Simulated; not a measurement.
## Electronic structure of SnO2 in real space

```
Sn O
1.0
     3.16997    0.00000    0.00000
    -1.58498    2.74527    0.00000
     0.00000    0.00000   10.41423
Sn O
2 4
Direct
  0.00000 0.00000 0.50000
  0.00000 0.00000 0.00000
  0.66667 0.33333 0.40481
  0.66667 0.33333 0.09519
  0.33333 0.66667 0.59519
  0.33333 0.66667 0.90481
```

Space group P6₃/mmc; a cell that goes back to a database of computed crystals (as listed there, or changed since), not necessarily the ambient phase.

These are results of DFT LDA, scalar-relativistic, plane waves, PAW, not measurements.

In a PAW calculation such maps are meaningful between the atoms, not at the nuclei.

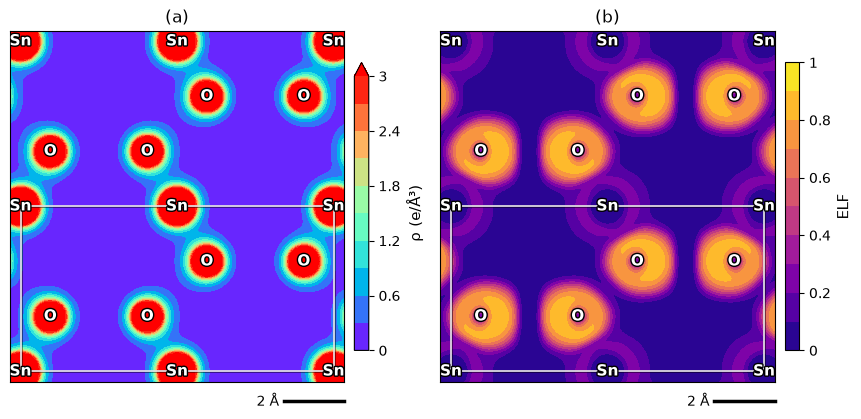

Figure 1. (a) valence electron density; (b) ELF on the (110) plane of the conventional cell.

Question: Interpret the plot.

Answer: The section cuts through Sn and O sites.
Sn–O (2.08 Å): ρ is about 0.66 e/Å³ halfway; the ELF peaks at about 0.80 in the valence shell of O, 0.6 Å from its nucleus, and is about 0.25 at the midpoint: no shared electron pair shows on this line.
Between the atoms the lowest density in this plane is 0.004 e/Å³.
The ELF also peaks beside O, away from the bonds: lone-pair regions.

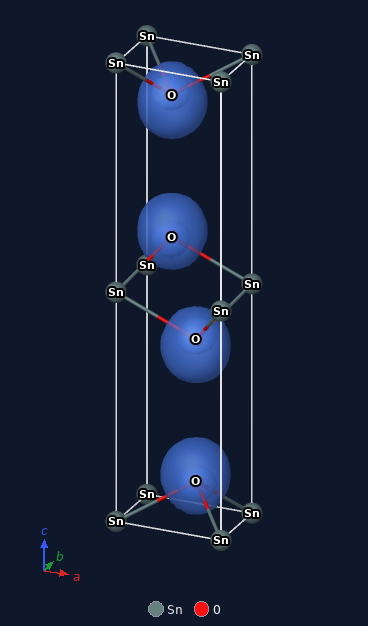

Figure 2. Isosurface of the electron localisation function at 0.75 (blue), seen slightly off an axis. Only the valence region is drawn (cores and ρ < 0.01 e/Å³ removed). Sticks mark near contacts.

Question: What do the ELF domains correspond to?

Answer: The ELF exceeds this value in four regions wrapped around O (the valence shell of each), counted in one cell of 6 atoms. Any copies at cell faces, edges or corners count once.

Question: Does the calculation make it a metal, or give it a gap?

Answer: It is gapped, with a Kohn–Sham gap of 2.3 eV on the k-point mesh (the band edges may lie off the mesh, which would make the gap smaller).

Run time: a run of the LDA cell relaxation behind this (6 atoms in its input) took 94 s of wall time on one thread of Arm Neoverse V2, with a peak memory of 0.41 GiB. The command was `dft run input.yaml --threads 1 --pin off --max-ram 2560MiB --backend cpu --events-out ev --progress --plain --runs-dir out`. The host was shared, and the program was a development build.
